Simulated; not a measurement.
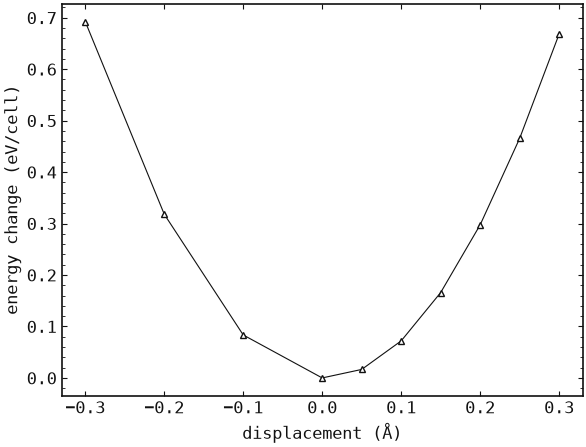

The figure shows the energy change against displacement for ZnInGaO₄, space group R3m (No. 160).

Starting cell:
```xyz
7
Lattice="1.6803 0.9701 8.7134 -1.6803 0.9701 8.7134 0.0000 -1.9403 8.7134" Properties=species:S:1:pos:R:3 pbc="T T T"
Zn    0.0000    0.0000    5.7086
In    0.0000    0.0000    0.0724
Ga    0.0000    0.0000   20.5732
O     0.0000    0.0000    7.7151
O     0.0000    0.0000   18.5951
O     0.0000    0.0000    3.1817
O     0.0000    0.0000   22.5747
```

Calculation: one atom of a crystal moved along a line, all else fixed, by plane-wave density functional theory with PAW datasets, free energies less that of the undisturbed cell, pressure positive in compression; scalar-relativistic. Level: PBEsol, no spin polarisation.

- wave cutoff: 420 eV
- k mesh: 12×12×12
- occupations: Gaussian
- smearing width: 0.05 eV
- k shift: (0, 0, 0) (mesh steps)
- start: as given
- moved atom: 2
- direction: (0, 0, 1) (Cartesian unit vector)

From this curve and the settings, what does the calculation give for the force along the direction (sum over moved atoms), pressure and gap on the k mesh at the same points?

The force along the direction (sum over moved atoms) falls from 4.39 eV/Å at displacement −0.30 Å to −4.39 eV/Å at 0.30 Å, and changes sign near 0.00 Å. The pressure goes from −5.083 GPa at displacement −0.30 Å to −4.364 GPa at 0.30 Å, not monotonically, with a low of −6.649 GPa at 0.00 Å. The gap on the k mesh stays open and runs from 0.431 eV at displacement −0.30 Å to 0.340 eV at 0.30 Å, with its largest value, 1.015 eV, at −0.10 Å.

| displacement (Å) | force along the direction (sum over moved atoms) (eV/Å) | pressure (GPa) | gap on the k mesh (eV) |
| --- | --- | --- | --- |
| −0.30 | 4.39 | −5.083 | 0.431 |
| −0.20 | 3.07 | −6.009 | 0.926 |
| −0.10 | 1.60 | −6.538 | 1.015 |
| 0.00 | 0.06 | −6.649 | 0.977 |
| 0.05 | −0.72 | −6.542 | 0.944 |
| 0.10 | −1.50 | −6.325 | 0.898 |
| 0.15 | −2.26 | −5.999 | 0.830 |
| 0.20 | −3.00 | −5.563 | 0.723 |
| 0.25 | −3.71 | −5.018 | 0.556 |
| 0.30 | −4.39 | −4.364 | 0.340 |

Note: reference crystal is not relaxed.

Timing: 10 of the runs behind this (PBEsol single point; inputs of 7 atoms) needed 28 to 49 s of wall time each (median 32 s), on 2 threads of Arm Neoverse V1 or Intel Xeon Platinum 8175M (Skylake/Cascade Lake). Launch command: `dft run input.yaml --threads 2 --pin off --max-ram 5120MiB --backend cpu --events-out ev --progress --plain --runs-dir out`. The hosts were shared with other jobs. The program was a development build.
